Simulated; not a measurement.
**A series of single points on Zr$_{2}$Ga**

System: Zr$_{2}$Ga (I4/mcm, 6 atoms in the cell).
Method: Kohn-Sham DFT of a periodic cell, PBE, built-in PAW, no spin polarisation.

The 6 runs differ only in the geometry, by an even scaling of the cell at fixed fractional positions. The structure derives from an entry of the Crystallography Open Database.

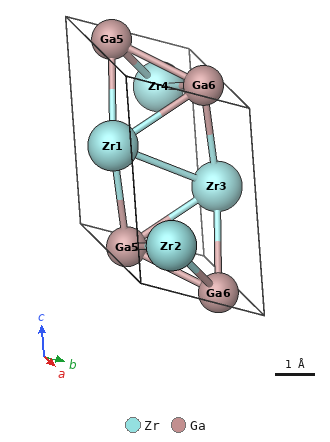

Figure 1. The structure of run 4 (ball-and-stick view of the cell of the calculation, seen slightly off an axis; atoms are numbered from 1 in the order of the input).

## Input of run 4
```yaml
crystal:
  lattice:
    - [-3.354, 3.354, 2.7185]
    - [3.354, -3.354, 2.7185]
    - [3.354, 3.354, -2.7185]
  atoms:
    - { symbol: Zr, position: [0.3457, 0.1543, 0.5] }
    - { symbol: Zr, position: [0.8457, 0.3457, 0.1914] }
    - { symbol: Zr, position: [0.6543, 0.8457, 0.5] }
    - { symbol: Zr, position: [0.1543, 0.6543, 0.8086] }
    - { symbol: Ga, position: [0.25, 0.25, 0.0] }
    - { symbol: Ga, position: [0.75, 0.75, 0.0] }
hamiltonian:
  xc: pbe
  pseudopotentials: { kind: paw }
kpoints:
  mp_grid: { grid: [6, 6, 6] }
scf:
  occupations: { method: fermi_dirac, width: 0.05 }
output:
  forces: true
  stress: true
  eigenvalues: true
```

Command:
```bash
dft run input.yaml --threads 2 --pin off --max-ram 5120MiB --backend cpu --events-out ev --progress --plain --runs-dir out
```

Run 5 differs from it as follows:
```diff
-    - [-3.354, 3.354, 2.7185]
-    - [3.354, -3.354, 2.7185]
-    - [3.354, 3.354, -2.7185]
+    - [-3.3762125679, 3.3762125679, 2.7365038359]
+    - [3.3762125679, -3.3762125679, 2.7365038359]
+    - [3.3762125679, 3.3762125679, -2.7365038359]
```

## Results, with one run withheld

| run | volume per atom (Å³) | free energy per atom, from the lowest run given (meV) | pressure (GPa) |
| --- | --- | --- | --- |
| 1 | 19.164 | 31.77 | 8.18 |
| 2 | 19.572 | 14.59 | 5.37 |
| 3 | 19.980 | 4.21 | 2.83 |
| 4 | 20.388 | 0.00 | 0.52 |
| 5 | 20.795 | ? | ? |
| 6 | 21.203 | 7.87 | −3.48 |

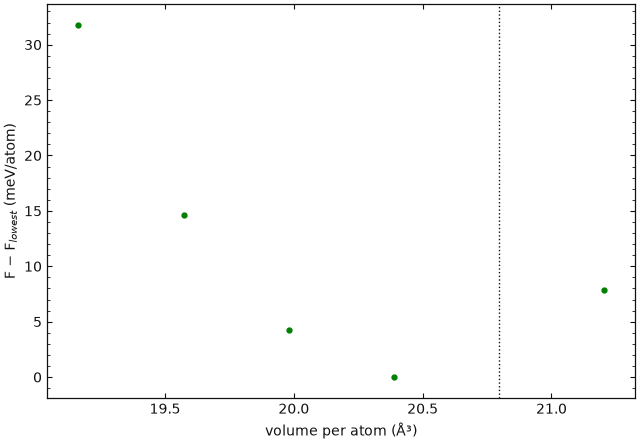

Figure 2. Free energy per atom of the runs given; the dotted line marks run 5.

Fit the runs given and predict run 5.

A cubic polynomial in V^(−2/3) (the Birch–Murnaghan form), fitted to the 5 runs given, misses them by under 0.01 meV per atom. With x = V^(−2/3) − 0.13553 Å⁻², it reads F = 3.1826 + 3404.4 x + 8.6677e+05 x² − 6.3519e+05 x³ (meV per atom). At run 5 it gives 1.39 meV per atom, and the run itself gives 1.39. The slope of the fit gives a pressure −dF/dV of −1.58 GPa there, and the run prints −1.58 GPa. The fit has its minimum at 20.485 Å³ per atom, where V d²F/dV² gives 108 GPa. Cell shape and fractional positions are held, so this is the stiffness under even scaling; the relaxed bulk modulus wasn't computed.

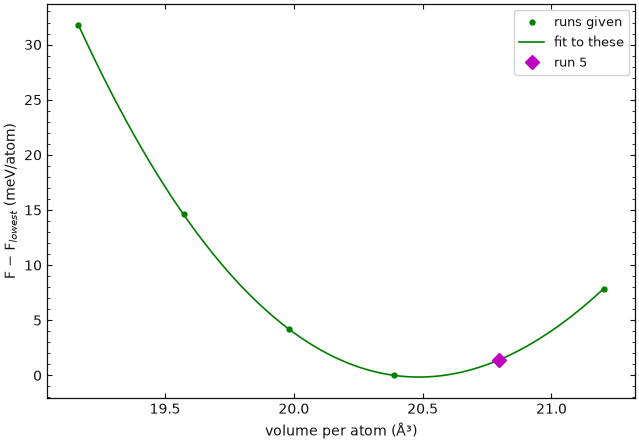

Figure 3. The fit and the withheld run.

## Output, shortened to warnings, some set-up lines, iterations and results (run 5)
```
Basis set: ecut = 420 eV, 2441 PW (Γ), exchange–correlation on 80×80×80 points (8 copies of the dense FFT grid, shifted against one another)
Symmetry: 16 space group operations
k-points: 30 of 216
Initial density: superposition of atomic densities (neutral atoms: chi_scale 0, normalization atom), corrected by the library's trained network
[...]
SCF iter   1: F=—  HF=-24304.228018 eV  |F-HF|=—  |Δ(HF+E_count)|=         —  Δρ=3.29e-3  dr2=1.57e-2  ethr=1.77e-3  ⟨swp⟩=5.6  Hψ=5286  notcnv=0
SCF iter   2: F=—  HF=-24304.225749 eV  |F-HF|=—  |Δ(HF+E_count)|=   2.27e-3  Δρ=1.95e-3  dr2=5.72e-3  ethr=2.12e-5  ⟨swp⟩=1.2  Hψ=1596  notcnv=0  defer=7
SCF iter   3: F=—  HF=-24304.225040 eV  |F-HF|=—  |Δ(HF+E_count)|=   7.08e-4  Δρ=2.92e-4  dr2=9.56e-5  ethr=7.72e-6  ⟨swp⟩=2.0  Hψ=1608  notcnv=0  defer=7
SCF iter   4: F=—  HF=-24304.225017 eV  |F-HF|=—  |Δ(HF+E_count)|=   2.27e-5  Δρ=1.51e-4  dr2=2.03e-5  ethr=1.29e-7  ⟨swp⟩=2.0  Hψ=2296  notcnv=0  defer=7
SCF iter   5: F=—  HF=-24304.225003 eV  |F-HF|=—  |Δ(HF+E_count)|=   1.43e-5  Δρ=5.97e-5  dr2=3.67e-6  ethr=2.75e-8  ⟨swp⟩=2.0  Hψ=1930  notcnv=0  defer=7
SCF iter   6: F=—  HF=-24304.225003 eV  |F-HF|=—  |Δ(HF+E_count)|=   1.83e-7  Δρ=1.36e-5  dr2=2.49e-7  ethr=4.96e-9  ⟨swp⟩=2.0  Hψ=1837  notcnv=0  defer=7
SCF iter   7: F=-24304.225003 eV  HF=-24304.225003 eV  |F-HF|=2.11e-9  |Δ(HF+E_count)|=   1.08e-8  Δρ=2.06e-6  dr2=6.11e-9  ethr=1.35e-10  ⟨swp⟩=8.1  Hψ=4542  notcnv=0
SCF 1 converged in 7 iterations: F = -24304.225003 eV  dr2 = 6.11e-9
SCF converged after 7 iterations
Free energy (F): -24304.225003 eV
Harris-Foulkes:  -24304.225003 eV  (|F-HF|=2.11e-9)
Internal energy: -24304.177702 eV  (E = F + TS)
E sigma→0 (E₀):  -24304.201353 eV
Entropy (-TS):   -0.047301 eV (-7.883 meV/atom)
Fermi energy:    12.852814 eV
--- Per-component energies (eV) ---
  E_band       = -391.679784
  E_kinetic    = 1561.059097
  E_local      = -6202.024883  (includes V_loc(G=0)·N_el)
  E_nonlocal   = 1162.133893
  E_hartree    = 2550.108646
  E_xc         = -786.671494
  E_vxc        = -882.022544  (∫ρ·V_xc dr)
  E_paw        = -15786.094165  (= ΣΔE_a)
  E_vpaw       = -1131.040435  (= ΣTr[D̂ρ^β])
  E_aug_tail   = -0.000123  (compensation charges beyond the density's cutoff)
  E_ewald      = -6802.688673
  E_smearing   = -0.047301  (= −TS)
  E_closure    = -0.000000  (closes the sum)
  Σ components = -24304.225003   (vs F -24304.225003, Δ=0.00e0)
--- Forces (eV/Å), atoms counted from 1 ---
  atom   1  Zr    -0.02546384     0.02546384    -0.00000000
  atom   2  Zr     0.02546384     0.02546384     0.00000000
  atom   3  Zr     0.02546384    -0.02546384    -0.00000000
  atom   4  Zr    -0.02546384    -0.02546384     0.00000000
  atom   5  Ga    -0.00000000    -0.00000000     0.00000000
  atom   6  Ga     0.00000000     0.00000000     0.00000000
  max |Σ_I F_I| component: 3.47e-18 eV/Å
--- Stress (GPa, compression-positive) ---
       -1.425076       0.000000      -0.000000
        0.000000      -1.425076       0.000000
        0.000000       0.000000      -1.884404
  P = ⅓ Tr σ = -1.5782 GPa (-15.782 kbar)
```

Time and hardware: 6 timed runs behind this (PBE single point; inputs of 6 atoms) took 2.4 to 2.9 s of wall time each (median 2.7 s), on 2 threads of Intel Xeon Platinum 8581C (Emerald Rapids). The hosts were shared, and the program was a development build.
